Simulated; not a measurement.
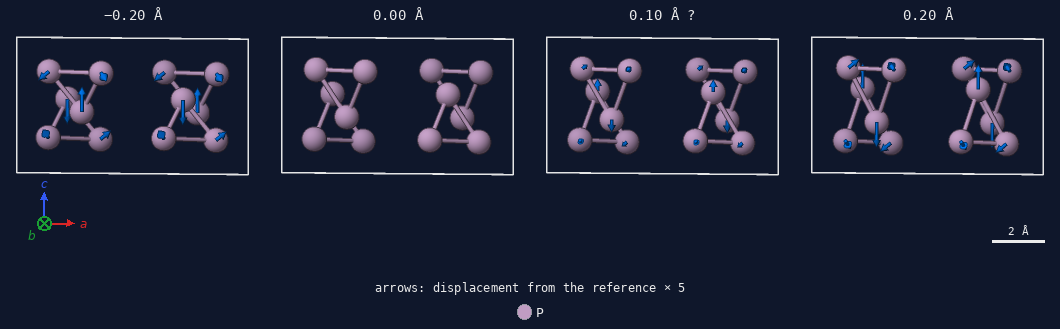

Energy scan for solid P (C2/m), in which a normal mode at the zone centre is frozen in with the cell fixed, the amplitude being the largest displacement of an atom. Style: ball-and-stick. Shown: the conventional cell (2 times the calculation's cell), along the b axis. Blue arrows: displacements from the reference. Lengths and directions refer to the drawn axes.

The calculation used DFT PBEsol, scalar-relativistic, plane waves, PAW. Set-up: plane-wave cutoff 420 eV; k-point mesh 6 × 6 × 6; occupations gaussian; smearing width 0.05 eV; no spin polarisation. Energies (free energies at the smearing named) are counted from the relaxed crystal.

| largest displacement (Å) | E − E(ref) (meV/cell) |
| --- | --- |
| −0.200 | 1814 |
| −0.150 | 1033 |
| −0.100 | 464 |
| −0.050 | 117 |
| 0.000 | 0 |
| 0.050 | 119 |
| 0.100 | ? |
| 0.150 | 1095 |
| 0.175 | 1497 |
| 0.200 | 1966 |

Fill in the missing row.

Answer. A straight line between the two neighbours gives 607 meV/cell. A cubic through the four nearest rows (0.000, 0.050, 0.150, 0.175) gives, with Lagrange weights, (−0.1429)(0) + (0.6000)(119) + (1.0000)(1095) + (−0.4571)(1497) = 482 meV/cell. The calculation gives 482 meV/cell, so the cubic is right to the digits shown and the straight line 125 meV/cell too high, as the curve bends upwards here.

The whole profile:

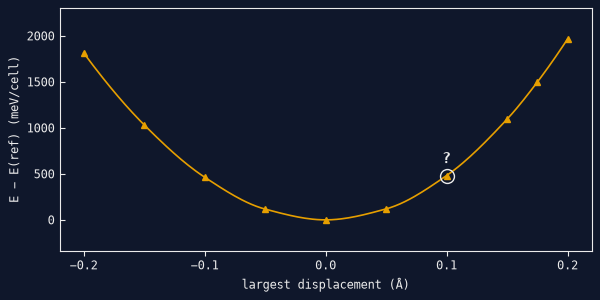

Limits of the set-up: without a dispersion correction the spacing of layers or molecules that only dispersion holds together is unreliable.

Wall-clock times, where recorded: PBEsol single point (10 runs, 8 atoms), 12 to 17 s each; PBEsol phonon run, 5.1 min. They ran on 2 threads of Arm Neoverse V1. Launch command: `dft run input.yaml --threads 2 --pin off --max-ram 5120MiB --backend cpu --events-out ev --progress --plain --runs-dir out`. Each time covers all that its run computed. The hosts were shared, and the program was a development build.
